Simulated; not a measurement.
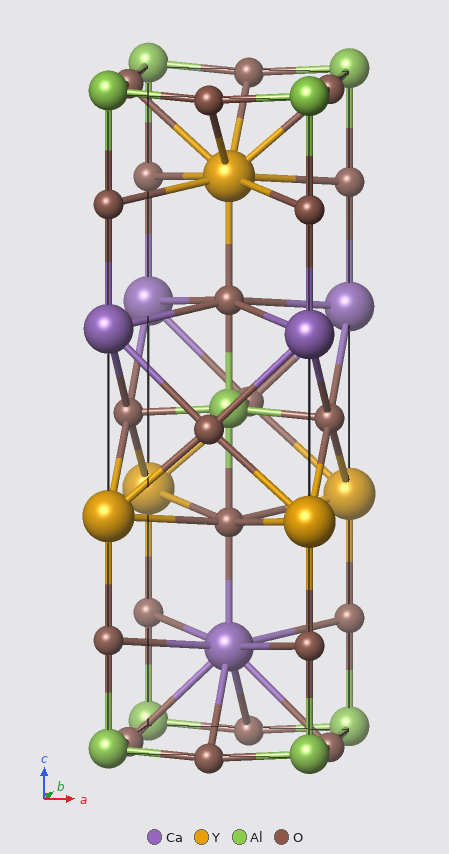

This ball-and-stick model is shown slightly off an axis. Lines trace the edges of the conventional unit cell.

CaYAlO4, space group I4mm (No. 107), a = 3.639 Å, b = 3.639 Å, c = 11.801 Å, α = 90.00°, β = 90.00°, γ = 90.00°. The cell started as a structure listed in the Materials Project. Earlier steps of the study may have refined or changed the cell and positions. A calculation with the program used it as input.

This one geometry was computed with an electronic-structure code (DFT, plane waves, PAW) at six levels of theory: PBE, r2SCAN, HSE06, dielectric-dependent PBE0 (fraction 1/eps_inf of PBE), PBE0 and LC-wPBE. It was relaxed beforehand with r2SCAN.

Which level gives the highest pressure at this volume, and what does that say about its equilibrium volume?

Answer. Highest: PBE (4.3 GPa), which points to the largest equilibrium volume. Lowest, with the smallest volume: HSE06 (-0.7 GPa), dielectric-dependent PBE0 (fraction 1/eps_inf of PBE) (-0.6 GPa), PBE0 (-0.7 GPa) and LC-wPBE (-0.8 GPa). Levels within 0.5 GPa of each other can't be told apart.

How does the band gap change with the level of theory?

Answer. PBE: a gap of 3.58 eV, indirect; r2SCAN: a gap of 4.09 eV, indirect; HSE06: a gap of 5.14 eV, indirect; dielectric-dependent PBE0 (fraction 1/eps_inf of PBE): a gap of 5.82 eV, indirect; PBE0: a gap of 5.89 eV, indirect; LC-wPBE: a gap of 10.59 eV, indirect.

Collect the results in a table.

Answer.
| level | cutoff (eV) | k-mesh of the run's cell | gap (eV) | pressure (GPa) |
| --- | --- | --- | --- | --- |
| PBE | 420 | 10×10×10 | 3.58 | 4.3 |
| r2SCAN | 500 | 10×10×10 | 4.09 | 0.0 |
| HSE06 | 420 | 6×6×6 | 5.14 | -0.7 |
| dielectric-dependent PBE0 (fraction 1/eps_inf of PBE) | 420 | 6×6×6 | 5.82 | -0.6 |
| PBE0 | 420 | 6×6×6 | 5.89 | -0.7 |
| LC-wPBE | 420 | 6×6×6 | 10.59 | -0.8 |

Gaps are taken on the k-mesh, the band path or extra points of each run.

Timing: 6 timed runs behind this (inputs of 7 atoms) took 16 s to 4 min of wall time each (median 76 s), on 2 threads of AMD EPYC 7R13 (Zen 3), plus one NVIDIA H100 GPU for 4 of the runs. Among them: PBE band structure, 16 s on 2 threads; r2SCAN single point, 25 s on 2 threads; LC-wPBE single point, 72 s on one NVIDIA H100 GPU, with 2 threads; HSE06 single point, 81 s on one NVIDIA H100 GPU, with 2 threads; PBE0 single point, 83 s on one NVIDIA H100 GPU, with 2 threads. The times give a sense of scale, and aren't a controlled comparison. The hosts were shared, and the program was a development build.
